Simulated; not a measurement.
System: HfO2.

```cif
data_structure
_symmetry_space_group_name_H-M 'P 1'
_symmetry_Int_Tables_number 1
_cell_length_a 6.7826
_cell_length_b 7.3349
_cell_length_c 7.3349
_cell_angle_alpha 90.566
_cell_angle_beta 116.242
_cell_angle_gamma 116.242
_cell_volume 283.84
loop_
_atom_site_label
_atom_site_type_symbol
_atom_site_fract_x
_atom_site_fract_y
_atom_site_fract_z
_atom_site_occupancy
Hf1 Hf 0.70837 0.94485 0.48779 1
Hf2 Hf 0.70837 0.44485 0.98779 1
Hf3 Hf 0.79163 0.01221 0.05515 1
Hf4 Hf 0.79163 0.51221 0.55515 1
Hf5 Hf 0.29163 0.55515 0.01221 1
Hf6 Hf 0.29163 0.05515 0.51221 1
Hf7 Hf 0.20837 0.48779 0.44485 1
Hf8 Hf 0.20837 0.98779 0.94485 1
O1 O 0.97665 0.13513 0.39234 1
O2 O 0.97665 0.63513 0.89234 1
O3 O 0.52335 0.60766 0.36487 1
O4 O 0.52335 0.10766 0.86487 1
O5 O 0.02335 0.36487 0.10766 1
O6 O 0.02335 0.86487 0.60766 1
O7 O 0.47665 0.89234 0.13513 1
O8 O 0.47665 0.39234 0.63513 1
O9 O 0.34842 0.80497 0.47633 1
O10 O 0.34842 0.30497 0.97633 1
O11 O 0.15158 0.52367 0.69503 1
O12 O 0.15158 0.02367 0.19503 1
O13 O 0.65158 0.69503 0.02367 1
O14 O 0.65158 0.19503 0.52367 1
O15 O 0.84842 0.97633 0.80497 1
O16 O 0.84842 0.47633 0.30497 1
```

Space group P2₁/c; a cell that goes back to a database of computed crystals (as listed there, or changed since), not necessarily the ambient phase.

Method: DFT PBE, scalar-relativistic, plane waves, PAW.

What will maps of the valence pseudo-density and electron localisation function show?

Hf–O (2.05 Å): ρ at the midpoint is about 0.84 e/Å³; the ELF peaks at about 0.85 in the valence shell of O, 0.6 Å from its nucleus, and drops to about 0.20 between the two atoms (no localised pair shows between them).
Hf–O (2.15 Å): the density is about 0.65 e/Å³ at the midpoint; the ELF peaks at about 0.85 in the valence shell of O, 0.6 Å from its nucleus, and drops to about 0.20 between the two atoms; no shared electron pair shows on this line.
Hf–O (2.27 Å): ρ is about 0.47 e/Å³ halfway; the ELF peaks at about 0.85 in the valence shell of O, 0.7 Å from its nucleus, and drops to about 0.15 between the two atoms; no shared electron pair shows on this line.

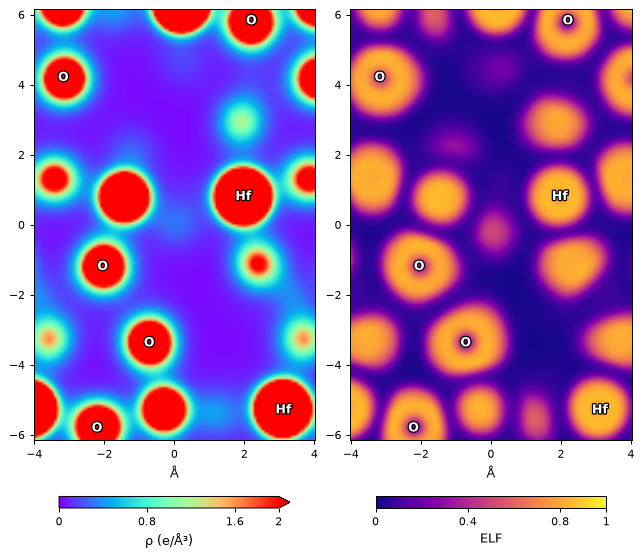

Computed valence pseudo-density and electron localisation function on the (110) plane of the calculation cell, in this order. Atoms just off the plane (Hf, 0.4 Å away and O, 0.5 Å away) can leave unmarked features too.

The density is the valence pseudo-density of a PAW calculation; it isn't the true density close to the nuclei.

Run time: the PBE single point behind this (24 atoms in its input) needed 3 s of wall time on 8 threads of Arm Neoverse V1, with a peak memory of 0.96 GiB. Launch command: `dft run input.yaml --threads 8 --pin off --max-ram 16384MiB --backend cpu --events-out ev --progress --plain --runs-dir out`. The host was shared, and the program was a development build.
